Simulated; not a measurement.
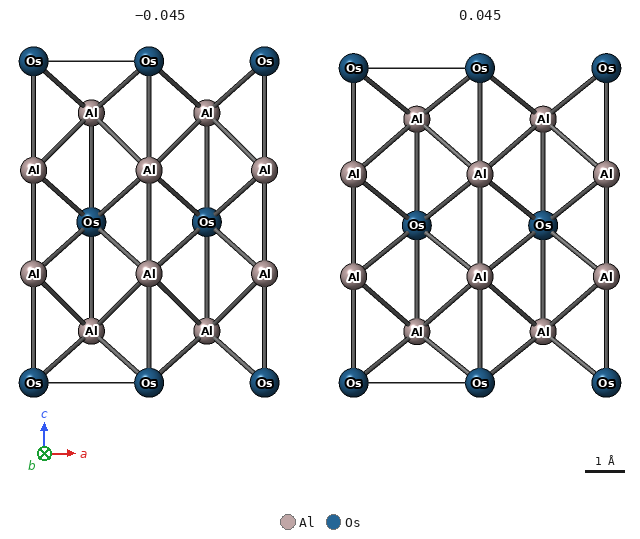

Crystalline Al2Os (set up in I4/mmm), under uniaxial strain along a (b, c and atoms relaxed), with energies (extrapolated to zero smearing) counted from the relaxed crystal, which is the row at zero. The picture shows the first and the last member. A ball-and-stick model of the cell of the calculation, repeated 2 × 1 × 1 with one cell outlined, seen along the b axis.

Computed with an electronic-structure code: DFT PBEsol, scalar-relativistic, plane waves, PAW. (plane-wave cutoff 420 eV; k-point mesh 12 × 12 × 4; occupations gaussian; smearing width 0.02 eV; no spin polarisation; force threshold 0.008 eV/Å)

```
strain  energy (meV/atom)  a (Å)  b (Å)  c (Å)
−0.045              26.75  3.013  3.201  8.389
 −0.03                  ?      ?      ?      ?
−0.015               2.78  3.108  3.170  8.326
   0.0               0.00  3.155  3.155  8.297
 0.015               2.54  3.203  3.142  8.266
  0.03               9.88  3.250  3.128  8.239
 0.045              21.55  3.297  3.114  8.211
```

Question: Estimate the missing row from the others, and compare with the calculation.

Answer: A parabola through three neighbouring rows (−0.045, −0.015, 0.0) gives, with Lagrange weights, (0.3333)(26.75) + (1.0000)(2.78) + (−0.3333)(0.00) = 11.70 meV/atom. The calculation gives 11.48 meV/atom (a = 3.061 Å, b = 3.186 Å, c = 8.357 Å). The estimate is 0.22 meV/atom too high. From the first member to the last: Al–Os 2.847 → 2.772 Å, Al–Os 2.579 → 2.631 Å, Al–Al 2.695 → 2.667 Å.

The whole series:

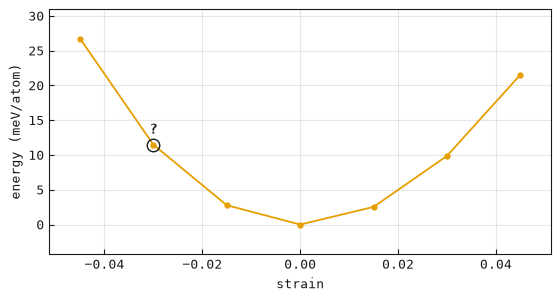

Wall time of the runs with 6 atoms in the input, where recorded: PBEsol single point, 13 s; PBEsol cell relaxation (6 runs), 81 s to 1.7 min each. They ran on one thread (processor not recorded). The times give a sense of scale, and aren't a controlled comparison. The program was a development build.
